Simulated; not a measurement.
The cell of AlAgS2 (P3m1, No. 156). Source of the atomic positions: the end point of a relaxation with the program, DFT, HSE06, plane waves, PAW.

```cif
data_structure
_symmetry_space_group_name_H-M 'P3m1'
_symmetry_Int_Tables_number 156
_cell_length_a 3.5215
_cell_length_b 3.5215
_cell_length_c 6.8513
_cell_angle_alpha 90.000
_cell_angle_beta 90.000
_cell_angle_gamma 120.000
_cell_volume 73.58
loop_
_atom_site_label
_atom_site_type_symbol
_atom_site_symmetry_multiplicity
_atom_site_Wyckoff_symbol
_atom_site_fract_x
_atom_site_fract_y
_atom_site_fract_z
_atom_site_occupancy
Al1 Al 1 a 0.00000 0.00000 0.00795 1
Ag1 Ag 1 b 0.33333 0.66667 0.54324 1
S1 S 1 b 0.33333 0.66667 0.18812 1
S2 S 1 c 0.66667 0.33333 0.80568 1
```

At each point the valence sum V of an Ag+ ion is computed from the anions within 5 Å (s = exp((R0 − d)/b), R0 fitted to published crystal structures with b = 0.37 Å; R0: Ag+–S 2.110 Å). Points too close to the other cations are excluded (2.2 Å from Al). The other Ag+ ions are ignored. This is an empirical screen for pathways, not an energy calculation.

**Along which directions could Ag+ move by this screen (counting the regions that come within 0.6 Å of a Ag site)?**

Already below about 0.06 v.u. the regions form a two-dimensional network in layers parallel to (001). No third dimension opens below 0.7 v.u. These are grid estimates, good to about 0.1 v.u.

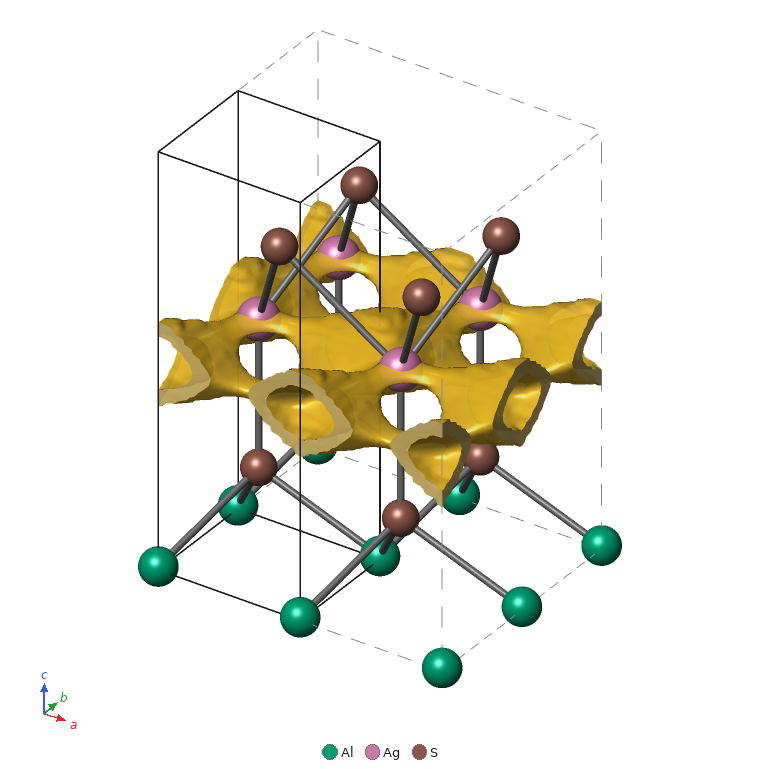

Bond-valence mismatch map for Ag+ in AlAgS$_{2}$ in space group P3m1: the yellow surface encloses the points where |V − 1| < 0.1 v.u. (2×2×1 cells, view from a free direction). Pale faces close the region where the drawn box cuts it. At this level they form a two-dimensional network in layers parallel to (001).

**What is the valence sum at the Ag sites themselves?**

1.03 v.u., against the formal 1.

Timing: the HSE06 relaxation behind this (4 atoms in its input) took 2 min on 2 threads (processor not recorded). Command: `dft run input.yaml --threads 2 --pin off --max-ram 2211MiB --backend cpu --events-out ev --progress --plain --runs-dir out`. The program was a development build.
